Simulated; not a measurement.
A series of calculations on Y

### Scan

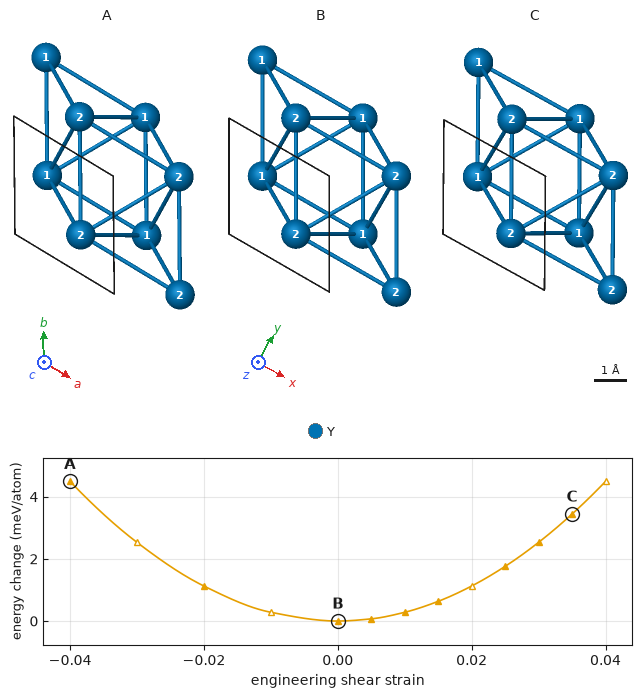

A scan of crystalline Y (P6_3/mmc): the cell is strained in shear in the xy plane, with the atoms kept at their fractional coordinates. x, y and z are the Cartesian axes of the input. The lettered frames are marked on the plot. Hollow markers are points alike by symmetry, not computed again. Style: ball-and-stick. Shown: the cell of the calculation, repeated 2 × 2 × 1 with one cell outlined, along the c axis.

Method: DFT PBEsol, scalar-relativistic, plane waves, PAW. Settings: plane-wave cutoff 420 eV; k-point mesh 18 × 18 × 8; occupations gaussian; smearing width 0.15 eV; no spin polarisation. Energies (free energies at the smearing named) are counted from the cell as listed in its source, which wasn't relaxed.

> What does the scan show?

The lowest computed point lies at the strain 0.00 (0.00 meV/atom). The end points stand at 4.49 meV/atom (−0.04) and 4.49 meV/atom (0.04). The unrelaxed reference is under a pressure of −2.3 GPa. The distortion takes the space group from P6_3/mmc to P2_1/m. At the strain −0.04 the cell of the drawing goes a 3.651 → 3.652 Å, b 3.651 → 3.715 Å, γ 120.0° → 121.7°.

### Energy map

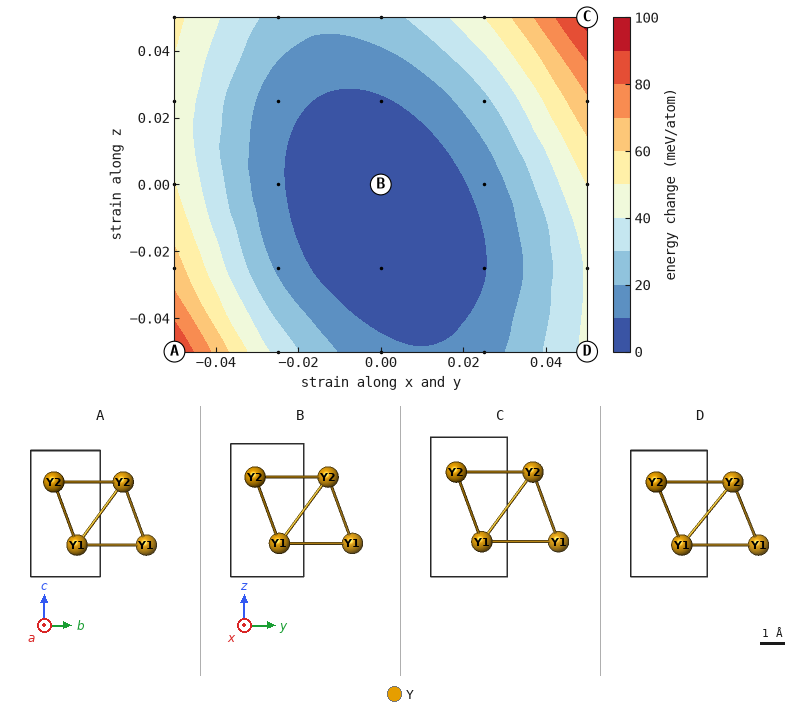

A scan of solid Y (P6_3/mmc): the cell is strained equally along x and y and separately along z, with the atoms kept at their fractional coordinates. x, y and z are the Cartesian axes of the input. The map is interpolated between the computed points (dots). The lettered frames are marked on it. Style: ball-and-stick. Shown: the cell of the calculation, repeated 2 × 2 × 1 with one cell outlined, along the a axis.

Theory: DFT PBE, scalar-relativistic, plane waves, PAW. Settings: plane-wave cutoff 420 eV; k-point mesh 18 × 18 × 8; occupations gaussian; smearing width 0.15 eV; no spin polarisation. Energies (free energies at the smearing named) are counted from the cell as listed in its source, which wasn't relaxed.

Q: Where is the lowest point of the map, and what else does it tell?

A: In pairs of (strain along x and y; strain along z): the lowest computed point lies at (0.000, 0.000) (0.0 meV/atom), the highest at (0.050, 0.050) (94.4 meV/atom). The valley is tilted: raising the in-plane strain is made harder by raising the strain along z. Over the ranges scanned the energy rises more along the first axis, the in-plane strain. The pressure runs from −4.9 GPa at (0.050, 0.050) to 7.2 GPa at (−0.050, −0.050). The frames lie at A (−0.050, −0.050): 90.1 meV/atom, B (0.000, 0.000): 0.0 meV/atom, C (0.050, 0.050): 94.4 meV/atom, D (0.050, −0.050): 42.3 meV/atom.

### Energy map

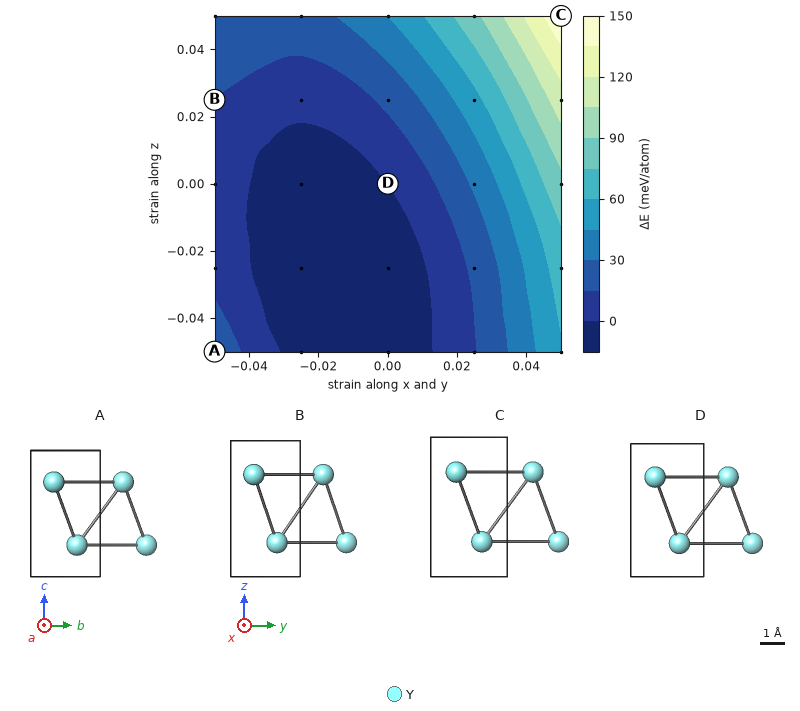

Energy scan for a crystal of Y (P6_3/mmc), in which the cell is strained equally along x and y and separately along z, with the atoms kept at their fractional coordinates. x, y and z are the Cartesian axes of the input. The map is interpolated between the computed points (dots). The lettered frames are marked on it. The picture is a ball-and-stick view of the cell of the calculation, repeated 1 × 2 × 1 with one cell outlined, seen along the a axis.

Computed with an electronic-structure code, DFT PBEsol, scalar-relativistic, plane waves, PAW. Settings: plane-wave cutoff 420 eV; k-point mesh 18 × 18 × 8; occupations gaussian; smearing width 0.15 eV; no spin polarisation. Energies (free energies at the smearing named) are counted from the cell as listed in its source, which wasn't relaxed.

> What does the map show?

In pairs of (strain along x and y; strain along z): the lowest computed point lies at (−0.025, −0.025) (−12.3 meV/atom), the highest at (0.050, 0.050) (147.2 meV/atom). The valley is tilted: raising the in-plane strain is made harder by raising the strain along z. Over the ranges scanned the energy rises more along the first axis, the in-plane strain. The pressure runs from −6.3 GPa at (0.050, 0.050) to 4.6 GPa at (−0.050, −0.050). The frames lie at A (−0.050, −0.050): 25.2 meV/atom, B (−0.050, 0.025): 14.6 meV/atom, C (0.050, 0.050): 147.2 meV/atom, D (0.000, 0.000): 0.0 meV/atom.

Wall times with 2 atoms in the input, where recorded: PBE single point (23 runs), 7.1 to 9.3 s each; PBEsol single point (33 runs), 7.8 to 43 s each. They ran on one thread of Arm Neoverse V1 or Arm Neoverse V2. Launch command: `dft run input.yaml --threads 1 --pin off --max-ram 2560MiB --backend cpu --events-out ev --progress --plain --runs-dir out`. The times give a sense of scale, and aren't a controlled comparison. The hosts were shared, and the program was a development build.
